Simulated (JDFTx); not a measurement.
**Band-structure run, with input and output: SnS**

The run: band-structure run of SnS (Cmcm, 4 atoms in the cell). Method and program: Kohn-Sham DFT of a periodic cell, PBE, PseudoDojo-SR-PBE-0.5-standard, no spin polarisation (JDFTx 1.7.0 (patched build)).

The structure derives from an entry of the Crystallography Open Database.

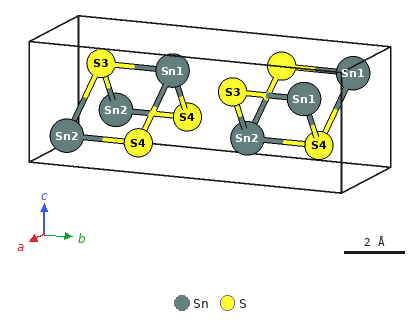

*The structure as given in the input (ball-and-stick view of the cell 2 times as large as that of the calculation, set on its symmetry axes, seen slightly off an axis; atoms are numbered from 1 in the order of the input).*

### The input
```
lattice \
    3.9192919825     3.9192919825     0.0000000000 \
  -10.8470279554    10.8470279554     0.0000000000 \
    0.0000000000     0.0000000000     7.8933860226
coords-type Cartesian
ion Sn     3.9192919825     8.2437412461     5.9200395169 1
ion Sn     3.9192919825    -8.2437412461     1.9733465056 1
ion S      3.9192919825     3.2758024425     5.9200395169 1
ion S      3.9192919825    -3.2758024425     1.9733465056 1

ion-species pseudo/Sn.upf
ion-species pseudo/S.upf
elec-cutoff 36 288
elec-ex-corr gga-PBE
elec-smearing Fermi 0.0018374661
elec-n-bands 27
electronic-minimize nIterations 30 energyDiffThreshold 1e-06
davidson-band-ratio 1.3
forces-output-coords Cartesian
include path.kpoints
symmetries none
fix-electron-density run.$VAR

dump-name bands.$VAR
dump End Ecomponents EigStats BandEigs Kpoints Forces
```

### File path.kpoints
```
kpoint +0.0000000000 +0.0000000000 +0.0000000000 0.020000000000
kpoint +0.0565277532 +0.0565277532 +0.0000000000 0.020000000000
kpoint +0.1130555063 +0.1130555063 +0.0000000000 0.020000000000
kpoint +0.1695832595 +0.1695832595 +0.0000000000 0.020000000000
kpoint +0.2261110126 +0.2261110126 +0.0000000000 0.020000000000
kpoint +0.2826387658 +0.2826387658 +0.0000000000 0.020000000000
kpoint +0.0000000000 +0.5000000000 +0.0000000000 0.020000000000
kpoint +0.0000000000 +0.5000000000 +0.1250000000 0.020000000000
kpoint +0.0000000000 +0.5000000000 +0.2500000000 0.020000000000
kpoint +0.0000000000 +0.5000000000 +0.3750000000 0.020000000000
kpoint +0.0000000000 +0.5000000000 +0.5000000000 0.020000000000
kpoint +0.2826387658 +0.2826387658 +0.5000000000 0.020000000000
kpoint +0.2261110126 +0.2261110126 +0.5000000000 0.020000000000
kpoint +0.1695832595 +0.1695832595 +0.5000000000 0.020000000000
kpoint +0.1130555063 +0.1130555063 +0.5000000000 0.020000000000
kpoint +0.0565277532 +0.0565277532 +0.5000000000 0.020000000000
kpoint +0.0000000000 +0.0000000000 +0.5000000000 0.020000000000
kpoint +0.0000000000 +0.0000000000 +0.3750000000 0.020000000000
kpoint +0.0000000000 +0.0000000000 +0.2500000000 0.020000000000
kpoint +0.0000000000 +0.0000000000 +0.1250000000 0.020000000000
kpoint +0.0000000000 +0.0000000000 +0.0000000000 0.020000000000
kpoint -0.1666666667 +0.1666666667 +0.0000000000 0.020000000000
kpoint -0.3333333333 +0.3333333333 +0.0000000000 0.020000000000
kpoint -0.5000000000 +0.5000000000 +0.0000000000 0.020000000000
kpoint -0.4456596914 +0.5543403086 +0.0000000000 0.020000000000
kpoint -0.3913193829 +0.6086806171 +0.0000000000 0.020000000000
kpoint -0.3369790743 +0.6630209257 +0.0000000000 0.020000000000
kpoint -0.2826387658 +0.7173612342 +0.0000000000 0.020000000000
kpoint -0.2826387658 +0.7173612342 +0.1000000000 0.020000000000
kpoint -0.2826387658 +0.7173612342 +0.2000000000 0.020000000000
kpoint -0.2826387658 +0.7173612342 +0.3000000000 0.020000000000
kpoint -0.2826387658 +0.7173612342 +0.4000000000 0.020000000000
kpoint -0.2826387658 +0.7173612342 +0.5000000000 0.020000000000
kpoint -0.3261110126 +0.6738889874 +0.5000000000 0.020000000000
kpoint -0.3695832595 +0.6304167405 +0.5000000000 0.020000000000
kpoint -0.4130555063 +0.5869444937 +0.5000000000 0.020000000000
kpoint -0.4565277532 +0.5434722468 +0.5000000000 0.020000000000
kpoint -0.5000000000 +0.5000000000 +0.5000000000 0.020000000000
kpoint -0.5000000000 +0.5000000000 +0.4285714286 0.020000000000
kpoint -0.5000000000 +0.5000000000 +0.3571428571 0.020000000000
kpoint -0.5000000000 +0.5000000000 +0.2857142857 0.020000000000
kpoint -0.5000000000 +0.5000000000 +0.2142857143 0.020000000000
kpoint -0.5000000000 +0.5000000000 +0.1428571429 0.020000000000
kpoint -0.5000000000 +0.5000000000 +0.0714285714 0.020000000000
kpoint -0.5000000000 +0.5000000000 +0.0000000000 0.020000000000
kpoint +0.0000000000 +0.0000000000 +0.5000000000 0.020000000000
kpoint -0.1250000000 +0.1250000000 +0.5000000000 0.020000000000
kpoint -0.2500000000 +0.2500000000 +0.5000000000 0.020000000000
kpoint -0.3750000000 +0.3750000000 +0.5000000000 0.020000000000
kpoint -0.5000000000 +0.5000000000 +0.5000000000 0.020000000000
```

Machine: 1 thread of Arm Neoverse V2, 24 GiB of memory available, shared host.

Run as:
```bash
jdftx -c 1 -i bands.in -o bands.out
```

### Output
```
*************** JDFTx 1.7.0 (patched build) ***************

Input parsed successfully to the following command list (including defaults):
[... the input with its defaults ...]

---------- Initializing the Grid ----------
R =
[      3.91929      3.91929            0  ]
[      -10.847       10.847            0  ]
[            0            0      7.89339  ]
unit cell volume = 671.138
G =
[   0.801571  -0.289627          0  ]
[   0.801571   0.289627         -0  ]
[         -0          0   0.796006  ]
Minimum fftbox size, Smin = [  92  92  64  ]
Chosen fftbox size, S = [  96  96  64  ]

---------- Initializing tighter grid for wavefunction operations ----------
R =
[      3.91929      3.91929            0  ]
[      -10.847       10.847            0  ]
[            0            0      7.89339  ]
unit cell volume = 671.138
G =
[   0.801571  -0.289627          0  ]
[   0.801571   0.289627         -0  ]
[         -0          0   0.796006  ]
Minimum fftbox size, Smin = [  64  64  44  ]
Chosen fftbox size, S = [  64  64  48  ]

---------- Exchange Correlation functional ----------
Initalized PBE GGA exchange.
Initalized PBE GGA correlation.

---------- Setting up pseudopotentials ----------
Width of ionic core gaussian charges (only for fluid interactions / plotting) set to 0

Reading pseudopotential file 'pseudo/Sn.upf':
  'Sn' pseudopotential, 'PBE' functional
  Generated using ONCVPSP code by D. R. Hamann
  14 valence electrons, 3 orbitals, 6 projectors, 1001 radial grid points, with lMax = 2
    4D    l: 2   occupation: 10.0   eigenvalue: -0.949566
    5S    l: 0   occupation:  2.0   eigenvalue: -0.387678
    5P    l: 1   occupation:  2.0   eigenvalue: -0.135764
  Core radius for overlap checks: 2.33 bohrs.

Reading pseudopotential file 'pseudo/S.upf':
  'S' pseudopotential, 'PBE' functional
  Generated using ONCVPSP code by D. R. Hamann
  6 valence electrons, 2 orbitals, 6 projectors, 1001 radial grid points, with lMax = 2
    3S    l: 0   occupation:  2.0   eigenvalue: -0.634163
    3P    l: 1   occupation:  4.0   eigenvalue: -0.257567
  Core radius for overlap checks: 1.43 bohrs.

Initialized 2 species with 4 total atoms.

Folded 50 k-points by 1x1x1 to 50 k-points.

---------- Setting up k-points, bands, fillings ----------
No reducable k-points.
Computing the number of bands and number of electrons
Calculating initial fillings.
nElectrons:  40.000000   nBands: 27   nStates: 50

----- Setting up reduced wavefunction bases (one per k-point) -----
average nbasis = 6924.540 , ideal nbasis = 6924.038

---------- Setting up ewald sum ----------
Optimum gaussian width for ewald sums = 2.772281 bohr.
Real space sum over 1331 unit cells with max indices [  5  5  5  ]
Reciprocal space sum over 3757 terms with max indices [  8  8  6  ]

---------- Allocating electronic variables ----------
Reading n from file 'run.n' ... done
Initializing wave functions:  linear combination of atomic orbitals
Note: number of bands (27) exceeds available atomic orbitals (26)

----------- Band structure minimization -------------
Minimization will be done independently for each quantum number.

---- Minimization of quantum number:     0  [ +0.0000000 +0.0000000 +0.0000000 ]  0.040000000 ----
BandDavidson: Iter:   0  Eband: -0.003333207142210
BandDavidson: Iter:   1  Eband: -0.018648442802556  dEband: -1.531524e-02
BandDavidson: Iter:   2  Eband: -0.022079446156010  dEband: -3.431003e-03
BandDavidson: Iter:   3  Eband: -0.022730123032758  dEband: -6.506769e-04
[... 794 lines of inner loops ...]
BandDavidson: Iter:  10  Eband: -0.032745965277610  dEband: -1.437939e-06
BandDavidson: Iter:  11  Eband: -0.032746576010005  dEband: -6.107324e-07
BandDavidson: Converged (dEband<1.000000e-06)
	FillingsUpdate:  mu: +0.305563275  nElectrons: 40.000000
WARNING: these k-points are no uniform mesh, so that mu and the fillings of partly filled bands are only those of these points: take mu from the calculation that made the density or potential.

Dumping 'bands.eigStats' ...
	eMin: -0.489176 at state 23 ( [ +0.500000 +0.500000 +0.000000 ] spin 0 )
	HOMO: +0.293741 at state 5 ( [ +0.282639 +0.282639 +0.000000 ] spin 0 )
	mu  : +0.305563
	LUMO: +0.317460 at state 23 ( [ +0.500000 +0.500000 +0.000000 ] spin 0 )
	eMax: +0.642735 at state 45 ( [ +0.000000 +0.000000 +0.500000 ] spin 0 )
	HOMO-LUMO gap: +0.023718
	Optical gap  : +0.030786 at state 40 ( [ +0.500000 +0.500000 +0.285714 ] spin 0 )
Done!
```

### Key numbers

```csv
quantity,value
outcome,converged
space group (tolerance 0.01 Å),Cmcm (63)
electrons treated,40
gap on the band path,0.65 eV
wall time,1.9 min
peak memory,0.26 GiB
```

### Notes

Points of doubt noted for this run: coarse mesh.
